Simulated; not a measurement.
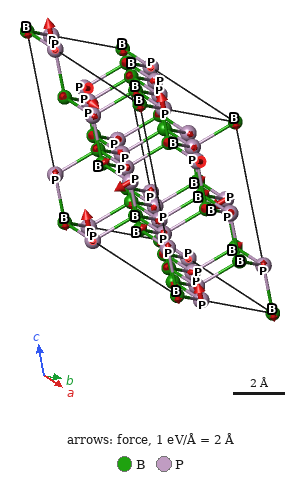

Starting geometry of a defect cell of composition B15P16 with the computed forces as red arrows. Style: ball-and-stick. Shown: the cell of the calculation, from a free direction.

Case: B vacancy (site a), charge +0, atoms relaxed at the host's cell.

Theory: DFT PBE, scalar-relativistic, plane waves, PAW.

Input file:
```yaml
crystal:
  lattice:
    - [-4.5481927936, 4.5481927936, -4.5481927936]
    - [4.5481927936, -4.5481927936, -4.5481927936]
    - [-4.5481927936, -4.5481927936, 4.5481927936]
  atoms:
    - { symbol: B, position: [0.75, 0.25, 1.0] }
    - { symbol: B, position: [0.5, 0.25, 0.25] }
    - { symbol: B, position: [0.25, 0.0, 0.75] }
    - { symbol: B, position: [0.25, 0.25, 0.5] }
    - { symbol: B, position: [1.0, 1.0, 1.0] }
    - { symbol: B, position: [0.75, 0.0, 0.25] }
    - { symbol: B, position: [0.5, 0.75, 0.75] }
    - { symbol: B, position: [0.5, 0.0, 0.5] }
    - { symbol: B, position: [0.25, 0.75, 1.0] }
    - { symbol: B, position: [0.0, 0.75, 0.25] }
    - { symbol: B, position: [0.75, 0.5, 0.75] }
    - { symbol: B, position: [0.75, 0.75, 0.5] }
    - { symbol: B, position: [0.5, 0.5, 1.0] }
    - { symbol: B, position: [0.25, 0.5, 0.25] }
    - { symbol: B, position: [0.0, 0.5, 0.5] }
    - { symbol: P, position: [0.0, 0.5, 0.75], spin: 0.25 }
    - { symbol: P, position: [0.75, 0.5, 0.0] }
    - { symbol: P, position: [0.5, 0.5, 0.25] }
    - { symbol: P, position: [0.25, 0.25, 0.75], spin: 0.25 }
    - { symbol: P, position: [0.25, 0.5, 0.5] }
    - { symbol: P, position: [0.0, 0.25, 0.0], spin: 0.25 }
    - { symbol: P, position: [0.75, 0.25, 0.25] }
    - { symbol: P, position: [0.5, 0.0, 0.75] }
    - { symbol: P, position: [0.5, 0.25, 0.5] }
    - { symbol: P, position: [0.25, 0.0, 0.0] }
    - { symbol: P, position: [0.0, 0.0, 0.25] }
    - { symbol: P, position: [0.75, 0.75, 0.75] }
    - { symbol: P, position: [0.75, 0.0, 0.5], spin: 0.25 }
    - { symbol: P, position: [0.5, 0.75, 0.0] }
    - { symbol: P, position: [0.25, 0.75, 0.25] }
    - { symbol: P, position: [0.0, 0.75, 0.5] }
  host:
    lattice:
      - [0.0, 2.2740963968, 2.2740963968]
      - [2.2740963968, 0.0, 2.2740963968]
      - [2.2740963968, 2.2740963968, 0.0]
    atoms:
      - { symbol: B, position: [0.0, 0.0, 0.0] }
      - { symbol: P, position: [0.25, 0.25, 0.25] }
basis:
  ecutwfc: 420
  xc_grid: 2
kpoints:
  mp_grid: { grid: [2, 2, 2], shift: [0.5, 0.5, 0.5] }
hamiltonian:
  xc: pbe
scf:
  occupations: { method: gaussian, width: 0.01 }
output:
  forces: true
  stress: false
  eigenvalues: true
  populations: true
  charged_corrections:
    defect_position: [0.0, 0.25, 0.75]
    epsilon: [[9.2563, 0.0, 0.0], [0.0, 9.2563, 0.0], [0.0, 0.0, 9.2563]]
  write_density: true
  write_potential: true
  elf: true
  volumetric_format: npy
magnetization:
  spin_polarized: true
relax:
  adjacent_minimum: "off"
  f_tol: 0.025
  max_steps: 45
```

Run as
```bash
dft run input.yaml --threads 4 --pin off --max-ram 6144MiB --backend cpu --events-out ev --progress --plain --runs-dir out
```

Q: Is this structure relaxed? If not, where do the atoms go?

A: It isn't relaxed: the largest force vector, on P atoms, is 0.38 eV/Å. The final displacements follow the starting forces only in part (cosine between the two patterns 0.79). After 2 geometry steps the energy has fallen by 38.1 meV per cell of the calculation. Largest force component: 0.22 eV/Å at the start, 0.019 eV/Å at the end. The largest moves, 0.043 Å, are those of P16, P19, P21 and P28. P21 goes along +c. Largest moves by element: P 0.043 Å, B 0.002 Å. The cell stays as it was. Some distances before and after: B11–P16 1.969 → 1.957 Å, B11–P27 1.969 → 1.976 Å. The run took 21 s on 4 threads of Arm Neoverse V2 (shared host), peak memory 0.97 GiB.

Limits of the set-up: the k-point mesh may be coarse for a cell with partly filled bands; the periodic images lie only 7.9 Å apart, so the values are limited by the cell's size.
